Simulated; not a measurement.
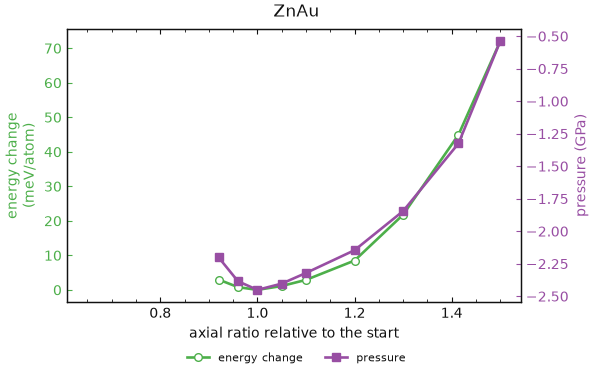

The plot gives the computed energy change and pressure against relative axial ratio for ZnAu, space group Pm-3m (No. 221).

The given structure:
```xyz
2
Lattice="3.1470 0.0000 0.0000 0.0000 3.1470 0.0000 0.0000 0.0000 3.1470" Properties=species:S:1:pos:R:3 pbc="T T T"
Zn    1.5735    1.5735    1.5735
Au    0.0000    0.0000    0.0000
```

Method: deformation of a crystal at fixed volume, lengths along the axis scaled against those across it, fractional coordinates fixed, by plane-wave density functional theory with PAW datasets, free energies less that of the undisturbed cell, pressure positive in compression; scalar-relativistic. Level: PBEsol, no spin polarisation.

wave cutoff 420 eV; k mesh 16×16×16; occupations Gaussian; smearing width 0.15 eV; k shift (0, 0, 0) (mesh steps); start as given; path tetragonal; axis direction (0, 0, 1) (Cartesian unit vector).

The points at relative axial ratio 0.650, 0.707, 0.780 and 0.850 are left out of the plot. What values does the calculation give there?

```json
{"axial ratio relative to the start": "0.650", "energy change (meV/atom)": "505", "pressure (GPa)": "20.9"}
{"axial ratio relative to the start": "0.707", "energy change (meV/atom)": "202", "pressure (GPa)": "8.8"}
{"axial ratio relative to the start": "0.780", "energy change (meV/atom)": "58", "pressure (GPa)": "1.3"}
{"axial ratio relative to the start": "0.850", "energy change (meV/atom)": "16", "pressure (GPa)": "-1.3"}
```

Note: reference crystal is not relaxed.

Time and hardware: 13 of the runs behind this (PBEsol single point; inputs of 2 atoms) took 7.6 to 19 s of wall time each (median 13 s), on one thread of Arm Neoverse V1. Launch command: `dft run input.yaml --threads 1 --pin off --max-ram 2560MiB --backend cpu --events-out ev --progress --plain --runs-dir out`. The hosts were shared, so the times are rough. The program was a development build.
